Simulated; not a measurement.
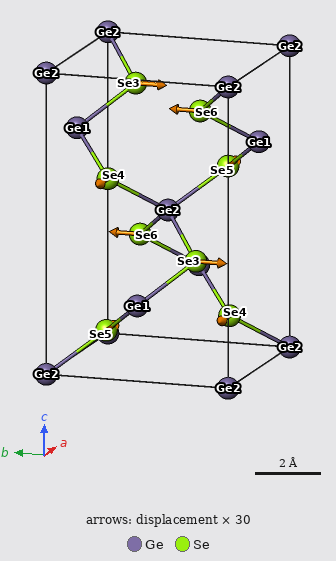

This is a relaxation of crystalline GeSe₂ (set up in I-42d). The starting structure is drawn; orange arrows show the displacements, 30 times their true length.

The picture is a ball-and-stick view of the conventional cell (2 times the calculation's cell), seen from a free direction. Lengths and directions refer to the drawn axes.

Case: the database's cell, atoms relaxed.

Level of theory: DFT PBE, scalar-relativistic, plane waves, PAW.

The input:
```yaml
crystal:
  lattice:
    - [-2.9683150457, 2.9683150457, 4.7856540259]
    - [2.9683150457, -2.9683150457, 4.7856540259]
    - [2.9683150457, 2.9683150457, -4.7856540259]
  atoms:
    - { symbol: Ge, position: [0.75, 0.25, 0.5] }
    - { symbol: Ge, position: [0.0, 0.0, 0.0] }
    - { symbol: Se, position: [0.63704322, 0.625, 0.51204322] }
    - { symbol: Se, position: [0.375, 0.88704322, 0.01204322] }
    - { symbol: Se, position: [0.875, 0.36295678, 0.98795678] }
    - { symbol: Se, position: [0.11295678, 0.125, 0.48795678] }
basis:
  ecutwfc: 420
kpoints:
  mp_grid: { grid: [6, 6, 6] }
hamiltonian:
  xc: pbe
scf:
  occupations: { method: gaussian, width: 0.02 }
output:
  forces: true
  stress: true
  eigenvalues: true
  write_density: true
  write_potential: true
  elf: true
  volumetric_format: npy
relax:
  adjacent_minimum: "off"
  f_tol: 0.01
  max_steps: 40
```

Run as
```bash
dft run input.yaml --threads 1 --pin off --max-ram 2560MiB --backend cpu --events-out ev --progress --plain --runs-dir out
```

Q: Which element moves most?

A: Selenium: up to 0.035 Å, against 0.000 Å for germanium.

Q: What happened in the run?

A: After 1 accepted move (2 points after the start) the energy has fallen by 20.0 meV per cell of the calculation. Largest force component: 0.29 eV/Å at the start, 0.0015 eV/Å at the end. 1 step only repeated the SCF at the same geometry. The largest moves, 0.035 Å, are those of Se3, Se4, Se5 and Se6. Se6 goes along +b. Ge stays in place. The cell stays as it was. Some distances before and after: Ge1–Se3 2.373 → 2.393 Å. The space group stays I-42d (No. 122).

The PBE relaxation behind this (6 atoms in its input) needed 34 s (wall time) on one thread of Intel Xeon 6975P-C (Granite Rapids), with a peak memory of 0.58 GiB. The host was shared, and the program was a development build.
